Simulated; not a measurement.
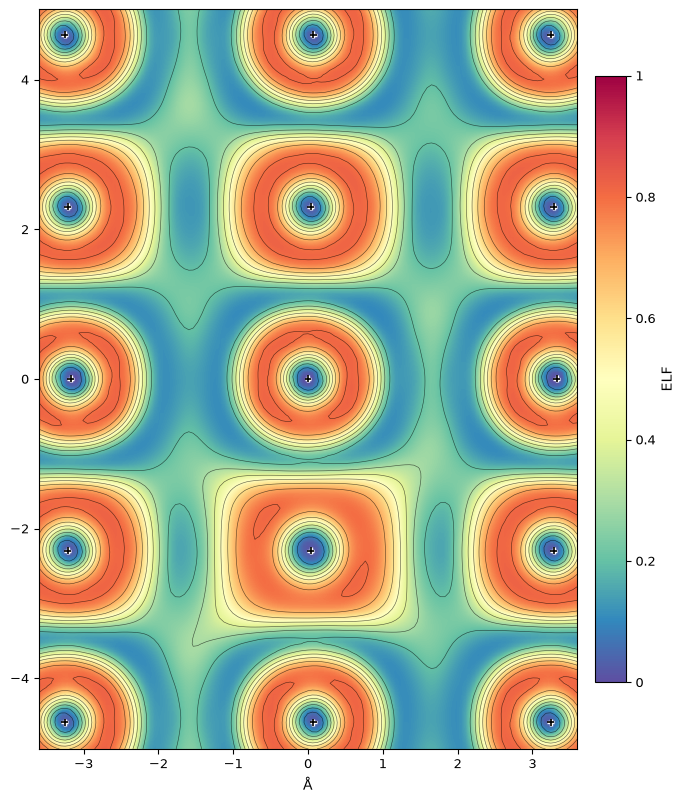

The ELF on a plane through atoms (crosses mark nuclei in the plane).

Level of theory: DFT PBE, scalar-relativistic, plane waves, PAW.

Candidates:
A. C, a = 3.57 Å, b = 3.57 Å, c = 3.57 Å, α = 90.00°, β = 90.00°, γ = 90.00°. Space group Fd-3m.
B. Zr₈CN₆ (cell with a defect), a = 6.50 Å, b = 6.50 Å, c = 6.50 Å, α = 60.00°, β = 60.00°, γ = 60.00°. 
C. NbN, a = 4.42 Å, b = 4.42 Å, c = 4.42 Å, α = 90.00°, β = 90.00°, γ = 90.00°. Space group Fm-3m.

Which candidate gave the map?

Candidate B: Zr₈CN₆ on the (011̄) plane of the calculation cell, which holds Zr, C and N. Zr–C (2.29 Å): the ELF peaks at about 0.75 in the valence shell of C, 0.7 Å from its nucleus, and is about 0.20 at the midpoint (no localised pair shows between them). Zr–Zr (3.17 Å): the ELF is about 0.15 at the midpoint (no shared electron pair shows on this line).

Timing: 3 timed runs behind this (inputs of 2 to 15 atoms) took 0.6 to 24 s of wall time each, on 1 to 4 threads of various AMD EPYC, Arm Neoverse and Intel Xeon processors. The hosts were shared, and the program was a development build.
